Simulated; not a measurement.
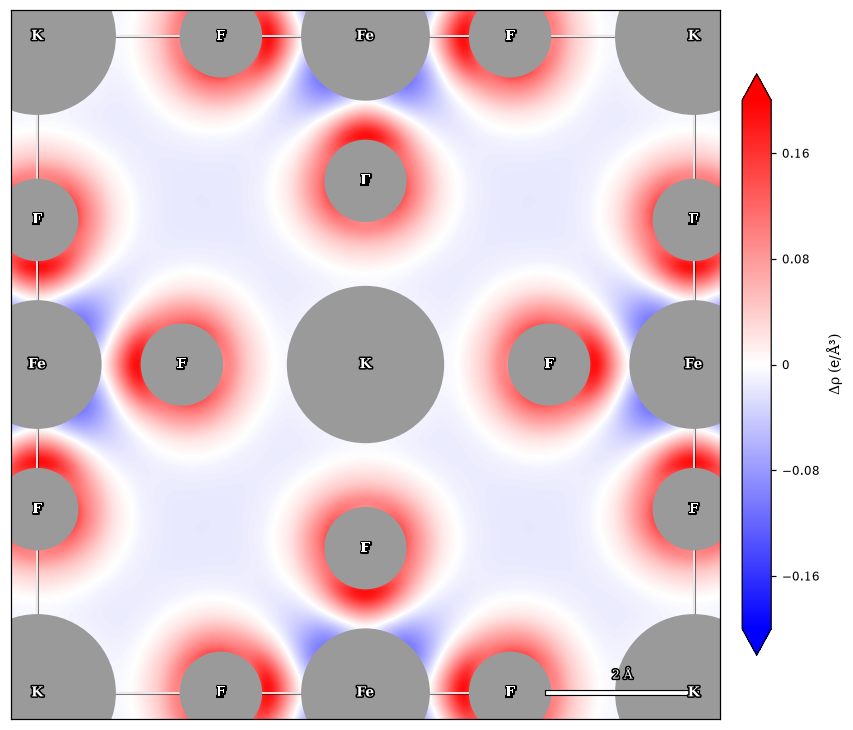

*K3FeF6. Density of the crystal less the sum of free-atom densities: a map on the (100) plane of the conventional cell, with grey discs over the atomic cores. Cores are masked to 1.0 Å (K), 0.9 Å (Fe) and 0.6 Å (F).*

Space group Fm-3m; not relaxed (largest force 0.3 eV/Å); the calculation finds a residual pressure of about 3 GPa at this fixed cell; spin-polarised. Net moment 5.0 μB in the 10-atom cell of the calculation; other magnetic orders weren't tried. Effective Hubbard U: 5.3 eV on Fe d. The cell comes from a database of computed structures, not from a measurement.

Level of theory: DFT PBE+U, scalar-relativistic, plane waves, PAW.

In a PAW calculation such maps are meaningful between the atoms, not at the nuclei.

```yaml
crystal:
  lattice:
    - [8.76187, 0.00000, 0.00000]
    - [0.00000, 8.76187, 0.00000]
    - [0.00000, 0.00000, 8.76187]
  atoms:
    - { symbol: K, position: [0.25000, 0.25000, 0.25000] }
    - { symbol: K, position: [0.75000, 0.75000, 0.25000] }
    - { symbol: K, position: [0.75000, 0.25000, 0.75000] }
    - { symbol: K, position: [0.25000, 0.75000, 0.75000] }
    - { symbol: K, position: [0.75000, 0.25000, 0.25000] }
    - { symbol: K, position: [0.25000, 0.75000, 0.25000] }
    - { symbol: K, position: [0.25000, 0.25000, 0.75000] }
    - { symbol: K, position: [0.75000, 0.75000, 0.75000] }
    - { symbol: K, position: [0.50000, 0.00000, 0.00000] }
    - { symbol: K, position: [0.00000, 0.50000, 0.00000] }
    - { symbol: K, position: [0.00000, 0.00000, 0.50000] }
    - { symbol: K, position: [0.50000, 0.50000, 0.50000] }
    - { symbol: Fe, position: [0.00000, 0.00000, 0.00000] }
    - { symbol: Fe, position: [0.50000, 0.50000, 0.00000] }
    - { symbol: Fe, position: [0.50000, 0.00000, 0.50000] }
    - { symbol: Fe, position: [0.00000, 0.50000, 0.50000] }
    - { symbol: F, position: [0.22029, 0.00000, 0.00000] }
    - { symbol: F, position: [0.72029, 0.50000, 0.00000] }
    - { symbol: F, position: [0.72029, 0.00000, 0.50000] }
    - { symbol: F, position: [0.22029, 0.50000, 0.50000] }
    - { symbol: F, position: [0.77971, 0.00000, 0.00000] }
    - { symbol: F, position: [0.27971, 0.50000, 0.00000] }
    - { symbol: F, position: [0.27971, 0.00000, 0.50000] }
    - { symbol: F, position: [0.77971, 0.50000, 0.50000] }
    - { symbol: F, position: [0.00000, 0.22029, 0.00000] }
    - { symbol: F, position: [0.50000, 0.72029, 0.00000] }
    - { symbol: F, position: [0.50000, 0.22029, 0.50000] }
    - { symbol: F, position: [0.00000, 0.72029, 0.50000] }
    - { symbol: F, position: [0.50000, 0.27971, 0.00000] }
    - { symbol: F, position: [0.00000, 0.77971, 0.00000] }
    - { symbol: F, position: [0.00000, 0.27971, 0.50000] }
    - { symbol: F, position: [0.50000, 0.77971, 0.50000] }
    - { symbol: F, position: [0.00000, 0.00000, 0.22029] }
    - { symbol: F, position: [0.50000, 0.50000, 0.22029] }
    - { symbol: F, position: [0.50000, 0.00000, 0.72029] }
    - { symbol: F, position: [0.00000, 0.50000, 0.72029] }
    - { symbol: F, position: [0.50000, 0.00000, 0.27971] }
    - { symbol: F, position: [0.00000, 0.50000, 0.27971] }
    - { symbol: F, position: [0.00000, 0.00000, 0.77971] }
    - { symbol: F, position: [0.50000, 0.50000, 0.77971] }
```

**What does the deformation density say about the bonding?**

F–Fe (1.93 Å): Δρ is +0.04 e/Å³ at the midpoint (close to a masked core, so read it with care).
F–K (2.45 Å): Δρ is about zero at the midpoint (close to a masked core, so read it with care).
Over the whole cell, outside the masked cores, the largest gain, 0.19 e/Å³, lies 0.6 Å from a fluorine nucleus and 1.3 Å from an iron one, and the largest loss lies at the edge of the masked core of Fe.
In all about 0.21 e an atom is rearranged against the free atoms.
Bader charges: K +0.89, Fe +2.08 and F −0.79 e.

Cost of the run: 74 s on 2 threads of Arm Neoverse N1, with other jobs on the host, peak memory 0.66 GiB.
